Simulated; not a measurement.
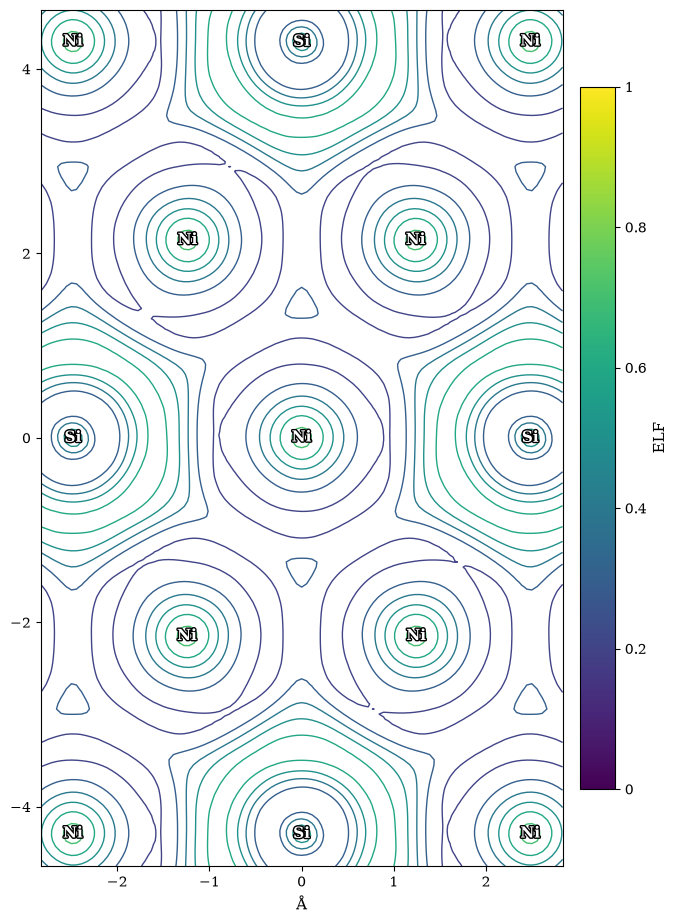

Figure 1: SiNi3 (interface cell). Electron localisation function on the (001) plane of the calculation cell.

Computed without spin polarisation.

Method: DFT PBE, scalar-relativistic, plane waves, PAW.

Core electrons are frozen (PAW), and the valence fields are smoothed inside the atomic spheres.

Q: Read the bonding off the picture.

A:
- The section cuts through Si and Ni sites.
- Ni–Ni (2.47 Å): the ELF is about 0.25 at the midpoint (no localised pair shows between them).
- Si–Ni (2.48 Å): the ELF peaks at about 0.65 in the valence shell of Si, 0.9 Å from its nucleus, and is about 0.40 at the midpoint.
- The features right at Ni lie inside the PAW spheres, where the map follows smoothed inner orbitals and isn't to be read closely.

Q: Does the calculation make it a metal, or give it a gap?

A: It has no gap at the Fermi level in this calculation.

Time and hardware: a run of the PBE cell relaxation behind this (24 atoms in its input) took 72 s on 4 threads of AMD EPYC 9R45 (Zen 5), with a peak memory of 2.4 GiB. The host was shared, and the program was a development build.
